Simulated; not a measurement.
Input

```
crystal:
  lattice:
    - [2.820232592, 0.0, 0.0]
    - [0.0, 2.820232592, 0.0]
    - [0.0, 0.0, 5.7342615788]
  atoms:
    - { symbol: Ga, position: [0.5, 0.5, 0.28280045] }
    - { symbol: Ga, position: [0.5, 0.5, 0.71719955] }
    - { symbol: Cu, position: [0.0, 0.0, 0.0] }
basis:
  ecutwfc: 500
kpoints:
  mp_grid: { grid: [16, 16, 8] }
  band_path:
    path:
      - [[0.0, 0.0, 0.0], [0.0, 0.5, 0.0], [0.5, 0.5, 0.0], [0.0, 0.0, 0.0], [0.0, 0.0, 0.5], [0.0, 0.5, 0.5], [0.5, 0.5, 0.5], [0.0, 0.0, 0.5]]
      - [[0.0, 0.5, 0.0], [0.0, 0.5, 0.5]]
      - [[0.5, 0.5, 0.0], [0.5, 0.5, 0.5]]
    npoints: 14
hamiltonian:
  xc: r2scan
scf:
  occupations: { method: gaussian, width: 0.1 }
  n_extra_bands: 7
output:
  forces: true
  stress: true
  eigenvalues: true
  populations: true
  dos: { projected: true, de: 0.02, nscf_kmesh: { grid: [24, 24, 12] } }
  bader: true
  write_density: true
  write_potential: true
  elf: true
  volumetric_format: npy
```

Command:

```sh
dft run input.yaml --threads 1 --pin off --max-ram 2560MiB --backend cpu --events-out ev --progress --plain --runs-dir out
```

Below, planes, directions and counts refer to the conventional cell (a = 2.82 Å, b = 2.82 Å, c = 5.73 Å, α = 90.00°, β = 90.00°, γ = 90.00°).

Space group P4/mmm; computed without spin polarisation.

Method: DFT r2SCAN, scalar-relativistic, plane waves, PAW.

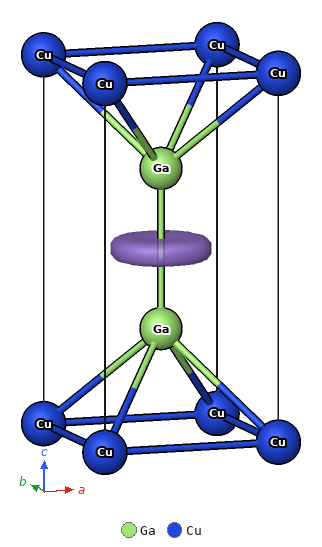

Ga2Cu. Isosurface of the ELF at 0.55 (purple), seen slightly off an axis. Core shells and regions of very low density are left out. Sticks mark near contacts.

Core electrons are frozen (PAW), and the valence fields are smoothed inside the atomic spheres.

Question: Where are the electrons localised?

Answer: The surface consists of one region between bonded Ga–Ga atoms, counted in one cell of 3 atoms. Any copies at cell faces, edges or corners count once. Profiles from the grid: Ga–Ga (2.49 Å): the ELF peaks at about 0.70 between the atoms. Ga–Cu (2.57 Å): the ELF is about 0.35 at the midpoint.

Question: Does the calculation make it a metal, or give it a gap?

Answer: It has no gap at the Fermi level at this level of theory.

The r2SCAN single point behind this (3 atoms in its input) took 2.1 min on one thread of Intel Xeon Platinum 8259CL (Skylake/Cascade Lake), with a peak memory of 0.97 GiB. The host was shared, so the time is rough. The program was a development build.
